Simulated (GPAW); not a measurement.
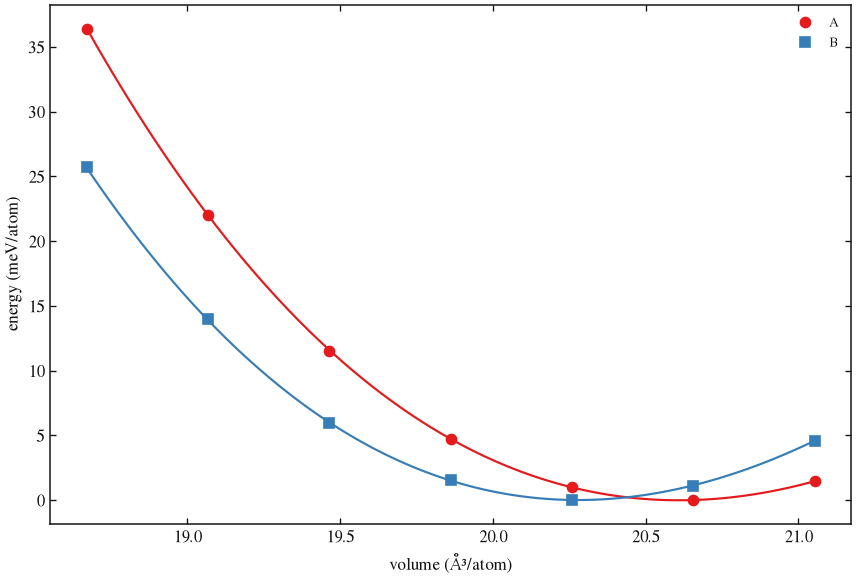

The figure compares two calculations of the energy against volume, each curve from its own zero. The first is for BaF₂, space group Fm-3m (No. 225).

The cell holds 3 atoms.

Method: PAW DFT in plane waves, on a grid or in atomic orbitals, no spin polarisation; energies at scaled volumes of the given cell, shape and fractions fixed, counted from the fit's minimum, third-order Birch-Murnaghan fit (GPAW 26.7.0). Level: PBE with D3.

k mesh 6×6×6; occupations Fermi–Dirac; smearing width 0.05 eV; potentials GPAW PAW data sets (gpaw data 1.2.1); wave cutoff 800 eV; program settings basis pw.

In the second, the level changes from PBE with D3 to PBE. The second calculation uses k mesh 6×6×6.

Which of A and B is the second calculation, and what did the change do?

Answer. A. The equilibrium volume rises from 20.28 to 20.61 Å³/atom (+1.6 %) and the bulk modulus falls from 53.8 to 51.7 GPa (−3.9 %).

V0 and the bulk modulus come from third-order Birch–Murnaghan fits.

Wall time of the runs with 3 atoms in the input: PBE equation of state, 2.1 min; PBE+D3 equation of state, 2.1 min. They ran on one thread of Arm Neoverse V2. This isn't a like-for-like benchmark. The hosts were shared, so the times are rough.
